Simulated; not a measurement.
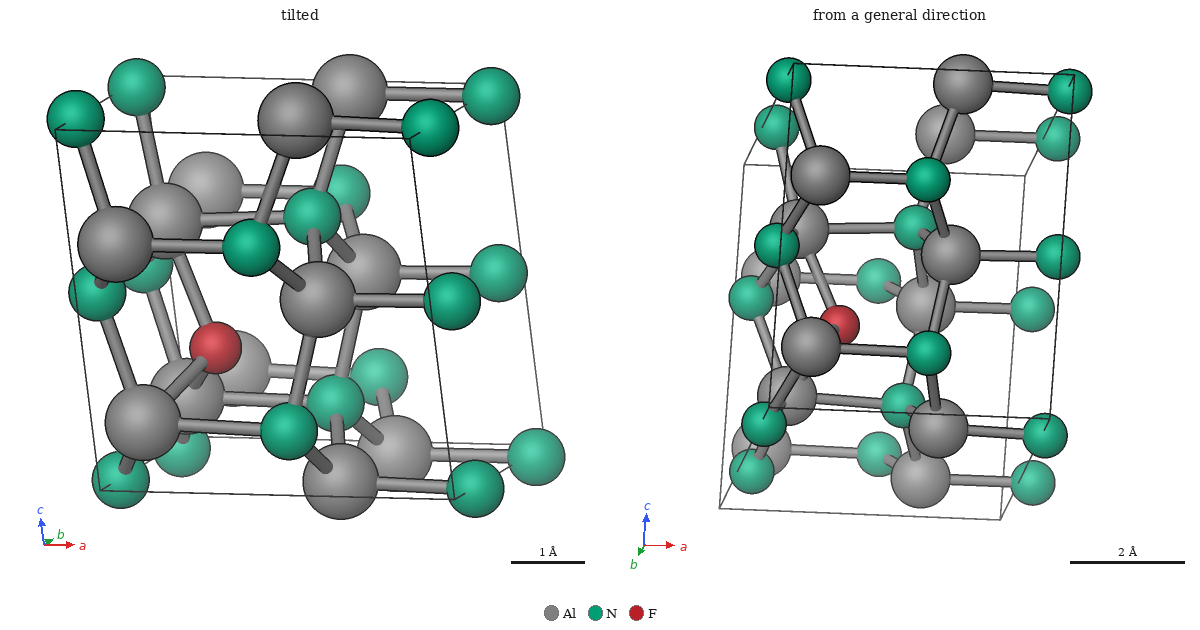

The crystal in a ball-and-stick representation, seen slightly off an axis and from a general direction. The lines enclose the supercell; boundary atoms appear with their images. The host is AlN, in a cell of 16 sites, and the cell is neutral.

Question: Which defect is modelled here, and what are its neighbours?

Answer: An interstitial fluorine atom. It is bonded to three Al in a trigonal pyramidal arrangement at about 1.9 Å.

The numbers come from an electronic-structure code, DFT PBE, scalar-relativistic, plane waves, PAW, using a 420 eV plane-wave basis, a 1×1×1 k-point grid, Gaussian smearing of 0.01 eV, collinear spins.

Question: Does the calculation give a net moment?

Answer: Yes, a net moment of 1.0 μB per cell in this solution.

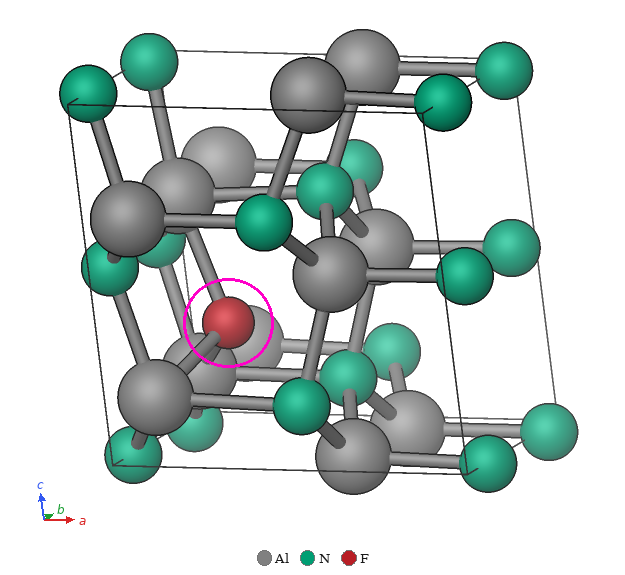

The same cell with a ring at the defect's site.

The atoms were relaxed in the host's cell with the program, DFT PBE, scalar-relativistic, plane waves, PAW.

The PBE relaxation behind this (17 atoms in its input) took 7.7 s (wall time) on 4 threads of Arm Neoverse V1, with a peak memory of 0.37 GiB. The machine was shared, so the time is rough. The program was a development build.
